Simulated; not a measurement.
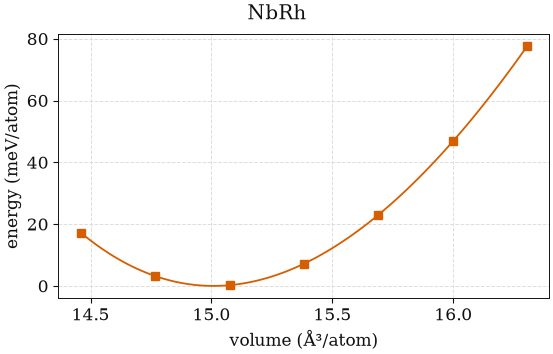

The figure shows the energy against volume for NbRh, space group P4/mmm (No. 123).

Starting cell:
```
CELL_PARAMETERS angstrom
2.84200 0.00000 0.00000
0.00000 2.84200 0.00000
0.00000 0.00000 3.80900
ATOMIC_POSITIONS crystal
Rh 0.50000 0.50000 0.50000
Nb 0.00000 0.00000 0.00000
```

Computed with an electronic-structure code: plane-wave DFT, no spin polarisation; energies at scaled volumes of the given cell, shape and fractions fixed, counted from the fit's minimum, third-order Birch-Murnaghan fit. Level: LDA.

k mesh 9×9×7; occupations Fermi–Dirac; smearing width 0.05 eV; potentials built-in PAW; wave cutoff 420 eV; density cutoff 1680 eV.

This calculation gives: equilibrium volume 15.01 Å³/atom and bulk modulus 258 GPa.

Now the level changes from LDA to r2SCAN. The second calculation uses wave cutoff 500.0 eV. Predict the effect.

The equilibrium volume rises from 15.01 to 15.61 Å³/atom (+4.0 %) and the bulk modulus falls from 258 to 235 GPa (−8.9 %).

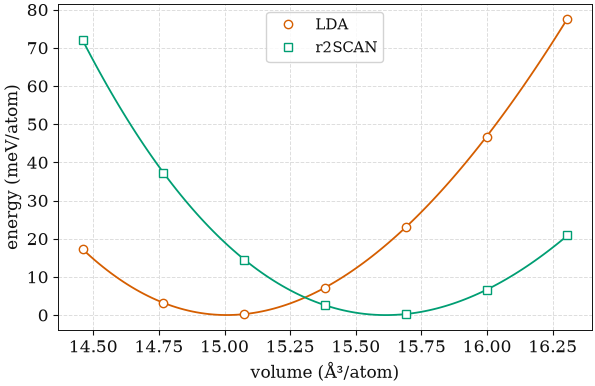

The two results together.

For both, limits of the calculation: the atomic fractions, and in a volume scan the shape, are frozen while scaling, which makes layered, chain and framework solids too stiff.

V0 and the bulk modulus come from third-order Birch–Murnaghan fits.

Wall times with 2 atoms in the input: LDA single point (7 runs), 1.2 to 1.8 s each; r2SCAN single point (7 runs), 2 to 2.9 s each; LDA equation of state, 11 s; r2SCAN equation of state, 16 s. They ran on 2 threads of AMD EPYC (Zen 3) or Intel Xeon Platinum 8375C (Ice Lake). The times give a sense of scale, and aren't a controlled comparison. The hosts were shared, so the times are rough. The program was a development build.
